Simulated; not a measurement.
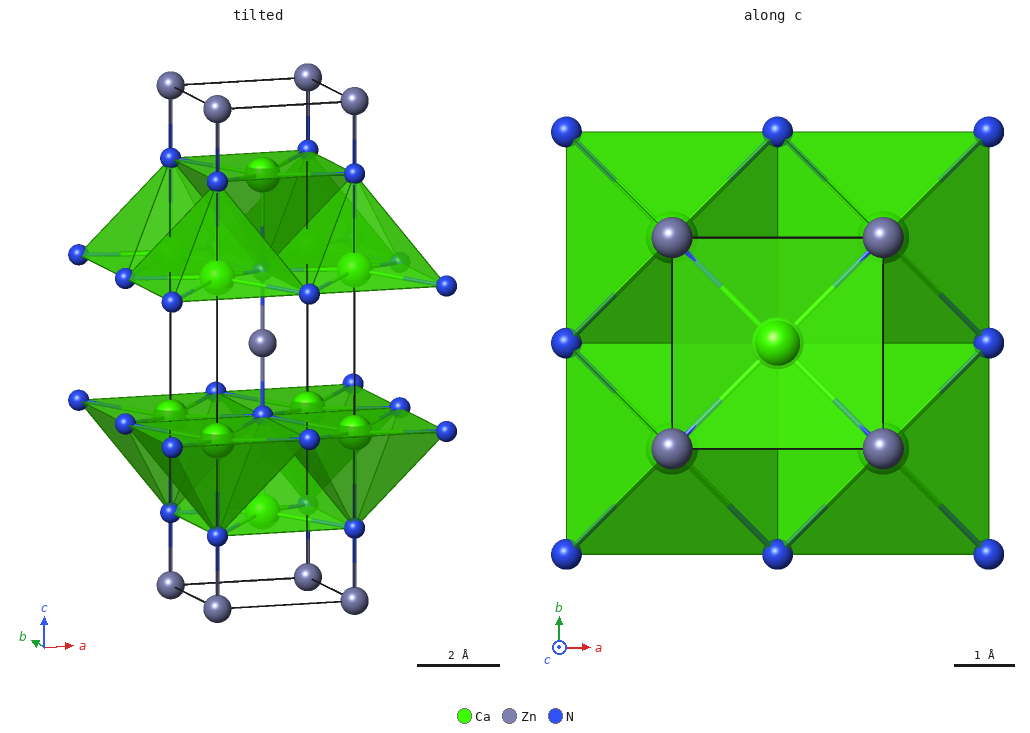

View slightly off an axis and along the c axis, drawn as a polyhedral model. The frame is the conventional unit cell; atoms at its boundary are shown with their periodic copies. Some atoms of the next cells are drawn as well.

Ca$_{2}$ZnN$_{2}$, space group I4/mmm (No. 139), a = 3.571 Å, b = 3.571 Å, c = 12.505 Å, α = 90.00°, β = 90.00°, γ = 90.00°. Origin of the cell: a structure as deposited in the Crystallography Open Database. Earlier steps of the study may have refined or changed the cell and positions. It was run through an electronic-structure code as a DFT input.

This one geometry was computed with an electronic-structure code (DFT, plane waves, PAW) at six levels of theory: LC-wPBE, PBE0, HSE06, r2SCAN, dielectric-dependent PBE0 (fraction 1/eps_inf of PBE) and LDA. It was relaxed beforehand with r2SCAN.

Which level gives the highest pressure at this volume, and what does that say about its equilibrium volume?

Answer. Highest: PBE0 (0.6 GPa), HSE06 (0.7 GPa) and dielectric-dependent PBE0 (fraction 1/eps_inf of PBE) (1.1 GPa), which points to the largest equilibrium volume. Lowest, with the smallest volume: LDA (-5.2 GPa). Levels within 0.5 GPa of each other can't be told apart.

How does the band gap change with the level of theory?

Answer. LDA: a gap of 0.71 eV, indirect; r2SCAN: a gap of 1.01 eV, indirect; HSE06: a gap of 1.65 eV, indirect; dielectric-dependent PBE0 (fraction 1/eps_inf of PBE): a gap of 1.76 eV, indirect; PBE0: a gap of 2.35 eV, indirect; LC-wPBE: a gap of 6.32 eV, indirect.

Collect the results in a table.

Answer.
| level | cutoff (eV) | k-mesh of the run's cell | gap (eV) | pressure (GPa) |
| --- | --- | --- | --- | --- |
| LC-wPBE | 420 | 6×6×6 | 6.32 | -1.0 |
| PBE0 | 420 | 6×6×6 | 2.35 | 0.6 |
| HSE06 | 420 | 6×6×6 | 1.65 | 0.7 |
| r2SCAN | 500 | 10×10×10 | 1.01 | 0.0 |
| dielectric-dependent PBE0 (fraction 1/eps_inf of PBE) | 420 | 6×6×6 | 1.76 | 1.1 |
| LDA | 420 | 10×10×10 | 0.71 | -5.2 |

Gaps are taken on the k-mesh, the band path or extra points of each run.

Timing: 6 timed runs behind this (inputs of 5 atoms) needed 8.5 s to 3 min of wall time each (median 1.7 min), on 2 threads of AMD EPYC 7R13 (Zen 3), plus one NVIDIA H100 GPU for 4 of the runs. Among them: LDA single point, 8.5 s on 2 threads; r2SCAN single point, 20 s on 2 threads; PBE0 single point, 77 s on one NVIDIA H100 GPU, with 2 threads; HSE06 single point, 2.1 min on one NVIDIA H100 GPU, with 2 threads; LC-wPBE single point, 3 min on one NVIDIA H100 GPU, with 2 threads. Each time covers all that its run computed. The hosts were shared with other jobs. The program was a development build.
